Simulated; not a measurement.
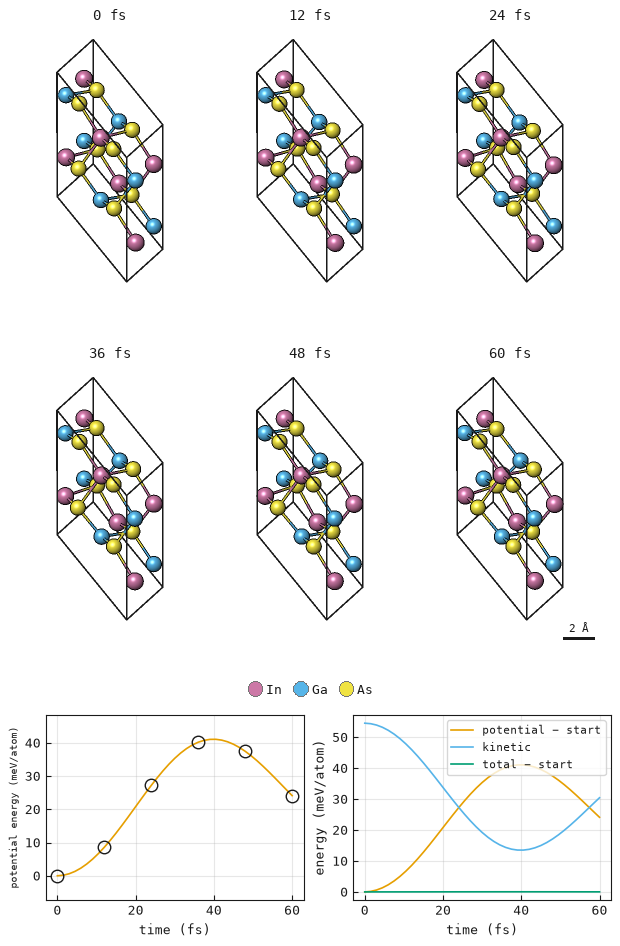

First-principles dynamics of a 16-atom cell of InGaAs2 (set up in P-4m2), 60 fs long. Frames and the history of the run. A ball-and-stick model of the simulation cell, seen slightly off an axis. Bonds to atoms that aren't drawn are left out.

These are results of DFT PBE, scalar-relativistic, plane waves, PAW, not measurements. Run with plane-wave cutoff 420 eV; k-point mesh 2 × 2 × 2; Fermi-Dirac smearing 0.05 eV; volume 1.01 times that of the reference crystal; constant energy (NVE); velocities drawn for 450 K; time step 1.5 fs.

Q: What happens in this trajectory?

A: In the second half of the run the atoms are, in the root-mean-square, this far from where they began (common drift taken out): In 0.11 Å, As 0.11 Å, Ga 0.10 Å. The run lasts only 60 fs, too short to tell vibration from diffusion. The mean temperature in the second half is 155 K (standard deviation 42 K). The first frame carries almost no forces, so kinetic energy first flows into potential energy: the temperature drops from 450 to 111 K within 40 fs, and without a thermostat its mean stays below the start. The potential energy is still drifting at the end, so the run hasn't reached equilibrium. The potential energy in the second half lies on average 35.8 meV per atom above the first frame. The mean pressure there is −0.3 GPa. The total energy stays between 0 and 0.034 meV per atom of its start. A straight-line fit has a slope that amounts to +0.027 meV per atom over 60 fs (under 0.1 % of the mean kinetic energy), and the ripple about it is under 0.1 % of the kinetic energy's fluctuation. With a drift under 2 % and a ripple under 7 %, the integration is accurate.

Cost: the PBE dynamics run behind this (16 atoms in its input) took 65 s (wall time) on 4 threads of AMD EPYC 9R45 (Zen 5). The command was `dft run input.yaml --threads 4 --pin off --max-ram 5120MiB --backend cpu --events-out ev --progress --plain --runs-dir out`. The host was shared with other jobs. The program was a development build.
